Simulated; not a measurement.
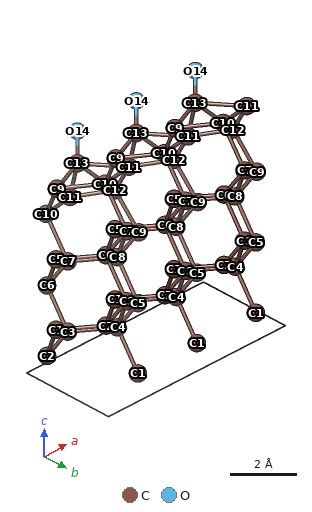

A slab of composition C$_{13}$O (cut from the Fd-3m phase), before the constrained relaxation. The picture is a ball-and-stick view of the 3 × 1 repeat of the cell, outlined in the plane, without the vacuum, seen from a free direction.

Case: CO put at a hollow C-C-C site. The slab is the (1 1 0) face of C with CO on it. 6 atoms are held fixed.

All numbers below come from DFT PBEsol, scalar-relativistic, plane waves, PAW.

Input file:
```yaml
crystal:
  lattice:
    - [2.5129226041, 0.0, 0.0]
    - [0.0, 3.5538092279, 0.0]
    - [0.0, 0.0, 26.4323065103]
  atoms:
    - { symbol: C, position: [0.5, 0.0, 0.3215761741] }
    - { symbol: C, position: [0.0, 0.25, 0.3215761741] }
    - { symbol: C, position: [0.0, 0.5, 0.3691112351] }
    - { symbol: C, position: [0.5, 0.75, 0.3691112351] }
    - { symbol: C, position: [0.5, 0.0, 0.4166462961] }
    - { symbol: C, position: [0.0, 0.25, 0.4166462961] }
    - { symbol: C, position: [0.0, 0.5012213665, 0.4639707316] }
    - { symbol: C, position: [0.5, 0.7487786335, 0.4639707316] }
    - { symbol: C, position: [0.5, 0.0097937655, 0.5127526596] }
    - { symbol: C, position: [0.0, 0.2402062345, 0.5127526596] }
    - { symbol: C, position: [0.0, 0.5296167306, 0.5526411805] }
    - { symbol: C, position: [0.5, 0.7203832694, 0.5526411805] }
    - { symbol: C, position: [0.5, 0.2598722435, 0.5617209784] }
    - { symbol: O, position: [0.5, 0.2598722435, 0.6052283431] }
basis:
  ecutwfc: 420
kpoints:
  mp_grid: { grid: [11, 8, 1] }
hamiltonian:
  xc: pbesol
scf:
  occupations: { method: gaussian, width: 0.05 }
output:
  forces: true
  eigenvalues: true
relax:
  adjacent_minimum: "off"
  f_tol: 0.03
  max_steps: 70
  constraints: [{ sites: [0, 1, 2, 3, 4, 5] }]
efield:
  axis: 3
  dipole_correction: true
  ramp_width: 0.04
```

Command:
```bash
dft run input.yaml --threads 1 --pin off --max-ram 2560MiB --backend cpu --events-out ev --progress --plain --runs-dir out
```

Predict the outcome.

Answer. Over 11 accepted moves (12 points after the start) the energy falls by 12.197 eV per cell of the calculation. Largest force component left free by the constraints: 9.4 eV/Å at the start, 0.021 eV/Å at the end. 1 step only repeated the SCF at the same geometry. The largest move is that of O14, 1.39 Å at 37° to the normal (+c side). Largest moves by element: O 1.39 Å, C 1.37 Å. The cell doesn't change. Near-neighbour distances that change, for instance: C12–C13 1.654 → 2.790 Å, C10–C13 1.805 → 2.825 Å, C9–C13 1.570 → 2.420 Å, C11–C13 1.599 → 2.378 Å. New near contacts form: C12–C13 (another periodic image) (1.93 → 1.52 Å). Near contacts open: C12–C13 (1.65 → 2.79 Å). Among the angles between lasting bonds that change: C12–C11–C12 123.3° → 109.5°, C7–C10–C11 100.0° → 110.4°, C8–C9–C12 100.0° → 109.3°. Cost: 19 min on 1 thread of Intel(R) Xeon(R) Processor @ 2.50GHz (Skylake/Cascade Lake) (shared host), peak memory 0.56 GiB.

After the run, drawn alike:

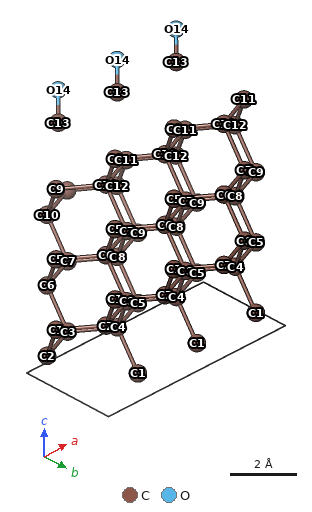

Limits of the set-up: the periodic images lie only 2.5 Å apart, so the values are limited by the cell's size.
